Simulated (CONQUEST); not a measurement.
**Energy of CsPbCl3 along an even scaling of the cell**

System: CsPbCl3 (5 atoms in the cell).
Method: Kohn-Sham DFT of a periodic cell, PBEsol, PseudoDojo NC PBEsol, no spin polarisation (CONQUEST 1.3).

The 7 runs differ only in the geometry, by an even scaling of the cell at fixed fractional positions. The structure derives from an entry of the Crystallography Open Database.

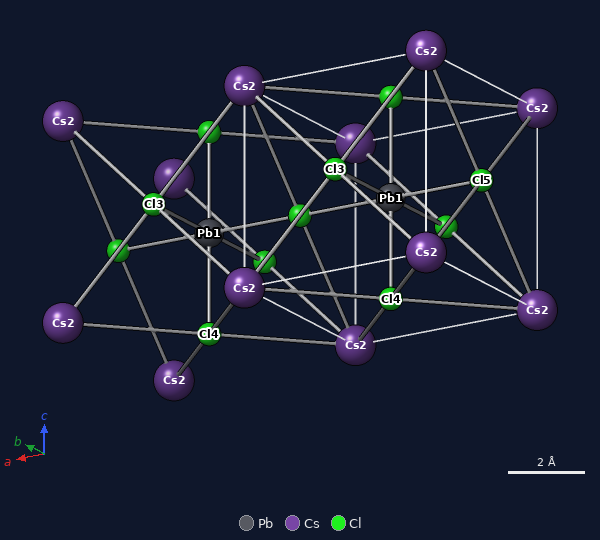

Figure 1. The structure of run 4 (ball-and-stick view of the cell of the calculation, repeated 2 × 1 × 1, seen at an oblique angle; atoms are numbered from 1 in the order of the input). An atom can appear more than once, as a periodic image.

## Input of run 4
```
IO.Title CsPbCl3
IO.Coordinates coords.dat
IO.FractionalAtomicCoords T
IO.Iprint 2
IO.Iprint_init 1
General.NumberOfSpecies 3
General.PseudopotentialType hamann
AtomMove.TypeOfRun static
AtomMove.FullStress T
Grid.PointsAlongX 60
Grid.PointsAlongY 60
Grid.PointsAlongZ 60
DM.SolutionMethod diagon
Diag.MPMesh T
Diag.GammaCentred T
Diag.MPMeshX 5
Diag.MPMeshY 5
Diag.MPMeshZ 5
Diag.kT 0.00183747
minE.SCTolerance 1e-6
SC.MaxIters 100
IO.AtomChargeOutput T
%block ChemicalSpeciesLabel
1 207.200 Pb
2 132.910 Cs
3 35.450 Cl
%endblock
```

Command:
```bash
OMP_NUM_THREADS=1 Conquest
```

Lattice vectors (Å) and fractional positions of run 4:
```
   5.605000    0.000000    0.000000
   0.000000    5.605000    0.000000
   0.000000    0.000000    5.605000
Pb  0.500000  0.500000  0.500000
Cs  0.000000  0.000000  0.000000
Cl  0.500000  0.000000  0.500000
Cl  0.500000  0.500000  0.000000
Cl  0.000000  0.500000  0.500000
```

Run 3 has the same physical settings and fractional positions; its lattice vectors (Å) are:
```
   5.567381    0.000000    0.000000
   0.000000    5.567381    0.000000
   0.000000    0.000000    5.567381
```

## Results, with one run withheld

| run | volume per atom (Å³) | free energy per atom, from the lowest run given (meV) | pressure (GPa) | gap on the mesh (eV) |
| --- | --- | --- | --- | --- |
| 1 | 33.104 | 15.61 | 2.18 | 2.78 |
| 2 | 33.809 | 7.61 | 1.48 | 2.82 |
| 3 | 34.513 | ? | ? | ? |
| 4 | 35.217 | 0.21 | 0.29 | 2.91 |
| 5 | 35.922 | 0.00 | −0.19 | 2.95 |
| 6 | 36.626 | 1.88 | −0.67 | 2.98 |
| 7 | 37.330 | 5.81 | −1.12 | 3.01 |

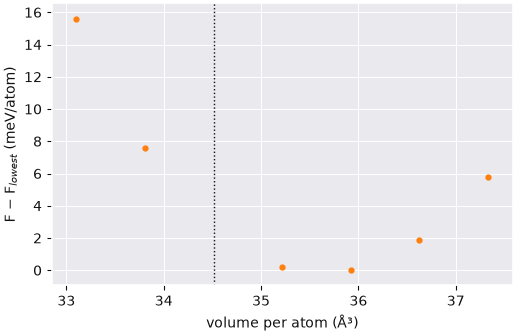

Figure 2. Free energy per atom of the runs given; the dotted line marks run 3.

Estimate the energy of run 3 from the others.

A cubic polynomial in V^(−2/3) (the Birch–Murnaghan form), fitted to the 6 runs given, misses them by at most 0.07 meV per atom. With x = V^(−2/3) − 0.09296 Å⁻², it reads F = 0.037723 + 853.02 x + 7.3977e+05 x² + 1.0397e+06 x³ (meV per atom). At run 3 it gives 2.62 meV per atom, and the run itself gives 2.66. The slope of the fit gives a pressure −dF/dV of 0.85 GPa there, and the run prints 0.83 GPa. The fit has its minimum at 35.613 Å³ per atom, where V d²F/dV² gives 25.2 GPa: the bulk modulus at this level, since symmetry fixes the shape and the positions. The gap on the mesh goes, without turning, from 2.78 eV in run 1 to 3.01 eV in run 7; run 3 has 2.87 eV. These are gaps of this functional on this mesh, which can miss the band edges; they aren't the measured gap.

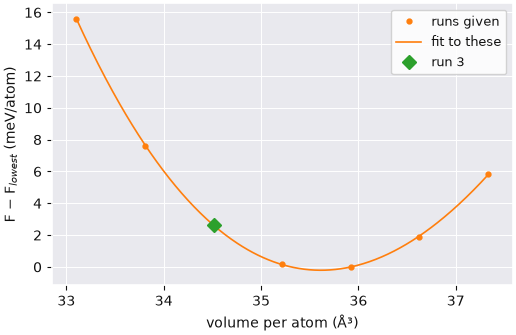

Figure 3. The fit and the withheld run.

## Some lines of the output (run 3)
```
[...]
      Using Fermi-Dirac smearing
          DFT Total Energy                 :      -142.922670163094438 Ha
          DFT Total Energy                 :      -142.950464424506436 Ha
          DFT Total Energy                 :      -142.951153388156257 Ha
          DFT Total Energy                 :      -142.951226546504785 Ha
          DFT Total Energy                 :      -142.951228521571494 Ha
          DFT Total Energy                 :      -142.951228572850169 Ha
          DFT Total Energy                 :      -142.951228584338992 Ha
      |* DFT total energy        =      -142.951228584338992 Ha
    force: Average pressure:      0.82794842 GPa
```

Notes: Further notes kept with the run: readDiagInfo: matrix size is a prime number 71; readDiagInfo: prime: set block_size_c = block_size_r = 1. Spin–orbit coupling is left out, which matters for Pb. With a small basis of atomic orbitals these values can differ much from converged plane-wave results.

Run times: 7 timed runs behind this (PBEsol equation of state) took 3.2 to 3.8 min of wall time each (median 3.6 min), on one thread of Intel Xeon at 2.5 GHz (Skylake/Cascade Lake). The hosts were shared, so the times are rough.
